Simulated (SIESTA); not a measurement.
# Energy of MoS2 along an even scaling of the cell

System: MoS2 (P-3m1, 3 atoms in the cell).
Method: Kohn-Sham DFT of a periodic cell, PBEsol, PseudoDojo 0.4 standard, converted to PSML, no spin polarisation (SIESTA 5.4.2).

The 7 runs differ only in the geometry, by an even scaling of the cell at fixed fractional positions. The structure derives from a Materials Project entry.

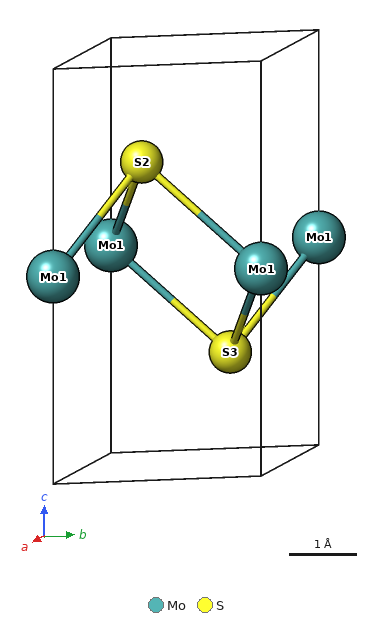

Figure 1. The structure of run 4 (ball-and-stick view of the cell of the calculation, seen slightly off an axis; atoms are numbered from 1 in the order of the input). An atom can appear more than once, as a periodic image.

## Input of run 4
```
SystemName                      MoS2
SystemLabel                     MoS2
NumberOfSpecies                 2
NumberOfAtoms                   3
%block ChemicalSpeciesLabel
  1  42 Mo
  2  16 S
%endblock ChemicalSpeciesLabel

LatticeConstant                 1.0 Ang
%block LatticeVectors
     3.2274645616     0.0000000000     0.0000000000
    -1.6137322808     2.7950663001     0.0000000000
     0.0000000000     0.0000000000     6.3124734200
%endblock LatticeVectors
AtomicCoordinatesFormat         Fractional
%block AtomicCoordinatesAndAtomicSpecies
     0.0000000000     0.0000000000     0.5000000000  1  Mo
     0.6666666667     0.3333333333     0.7446806800  2  S
     0.3333333333     0.6666666667     0.2553193200  2  S
%endblock AtomicCoordinatesAndAtomicSpecies

%block kgrid.MonkhorstPack
    9   0   0  0.0
    0   9   0  0.0
    0   0   4  0.0
%endblock kgrid.MonkhorstPack
XC.Functional                   GGA
XC.Authors                      PBEsol
PAO.BasisSize                   DZP
PAO.EnergyShift                 0.003 Ry
Mesh.Cutoff                     800 Ry
OccupationFunction              FD
ElectronicTemperature           0.05 eV
MaxSCFIterations                120
SCF.MustConverge                false
SCF.Mixer.Method                Pulay
SCF.Mixer.Weight                0.25
SCF.Mixer.History               8
SCF.DM.Tolerance                5.0e-05
SCF.H.Tolerance                 1.0e-03 eV
WriteForces                     true
Charge.Mulliken                 end
%block PAO.Basis
  Mo 5
  n=4 0 2
    3.234 0.000
  n=5 0 2
    8.897 0.000
  n=4 1 2
    3.729 0.000
  n=5 1 1
    8.897
  n=4 2 2
    6.735 0.000
%endblock PAO.Basis
```

Command:
```bash
siesta MoS2.fdf > MoS2.out 2>&1
```

Run 3 differs from it as follows:
```diff
-     3.2274645616     0.0000000000     0.0000000000
-    -1.6137322808     2.7950663001     0.0000000000
-     0.0000000000     0.0000000000     6.3124734200
+     3.2058030729     0.0000000000     0.0000000000
+    -1.6029015365     2.7763069006     0.0000000000
+     0.0000000000     0.0000000000     6.2701065500
```

## Results, with one run withheld

| run | volume per atom (Å³) | free energy per atom, from the lowest run given (meV) | pressure (GPa) |
| --- | --- | --- | --- |
| 1 | 17.843 | 25.65 | 8.75 |
| 2 | 18.222 | 9.27 | 5.14 |
| 3 | 18.602 | ? | ? |
| 4 | 18.982 | 0.00 | −0.98 |
| 5 | 19.361 | 5.52 | −3.60 |
| 6 | 19.741 | 16.87 | −5.92 |
| 7 | 20.120 | 33.47 | −8.03 |

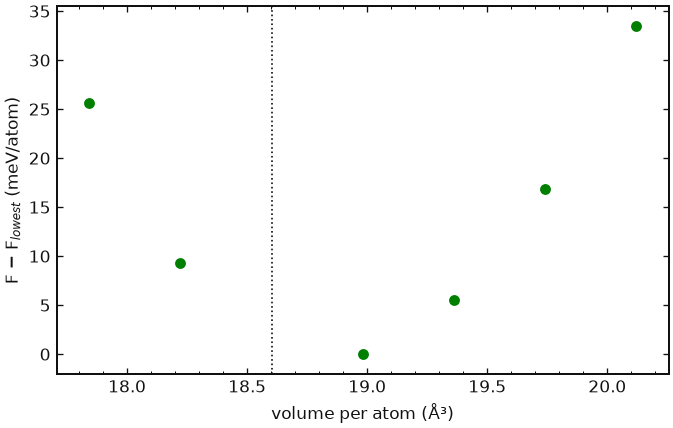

Figure 2. Free energy per atom of the runs given; the dotted line marks run 3.

What should run 3 give?

A cubic polynomial in V^(−2/3) (the Birch–Murnaghan form), fitted to the 6 runs given, misses them by at most 0.02 meV per atom. With x = V^(−2/3) − 0.14036 Å⁻², it reads F = 0.2412 − 1595.1 x + 9.3811e+05 x² + 1.4677e+06 x³ (meV per atom). At run 3 it gives 0.99 meV per atom, and the run itself gives 0.98. The slope of the fit gives a pressure −dF/dV of 1.90 GPa there, and the run prints 1.90 GPa. The fit has its minimum at 18.846 Å³ per atom, where V d²F/dV² gives 142 GPa. Cell shape and fractional positions are held, so this is the stiffness under even scaling; the relaxed bulk modulus wasn't computed and can be far lower in a crystal of layers, chains or molecules like this one.

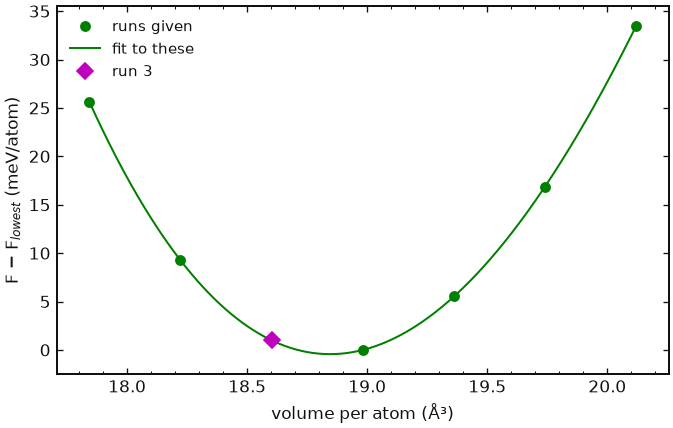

Figure 3. The fit and the withheld run.

## Some lines of the output (run 3)
```
[...]
outcell: Cell volume (Ang**3)        :     55.8058
stepf: Fermi-Dirac step function
siesta: Etot    =     -2503.619082
siesta: FreeEng =     -2503.631931
        iscf     Eharris(eV)        E_KS(eV)     FreeEng(eV)     dDmax    Ef(eV) dHmax(eV)
siesta: E_KS(eV) =            -2513.0580
siesta: E_KS - E_eggbox =     -2513.0580
siesta: Etot    =     -2513.057963
siesta: FreeEng =     -2513.065843
siesta:         Fermi =      -4.771930
siesta: Cell volume =         55.805787 Ang**3
    Orbital volume contribution        =           2.809079 eV
```

Notes: Points of doubt noted for this run: mulliken charges mean little with such far-reaching orbitals. With a small basis of atomic orbitals these values can differ much from converged plane-wave results.

Time and hardware: 7 timed runs behind this (PBEsol single point; inputs of 3 atoms) took 47 to 52 s of wall time each (median 49 s), on one thread of Arm Neoverse V2. Launch command of the longest: `siesta < MoS2.fdf > MoS2.out 2>&1`. The hosts were shared, so the times are rough.
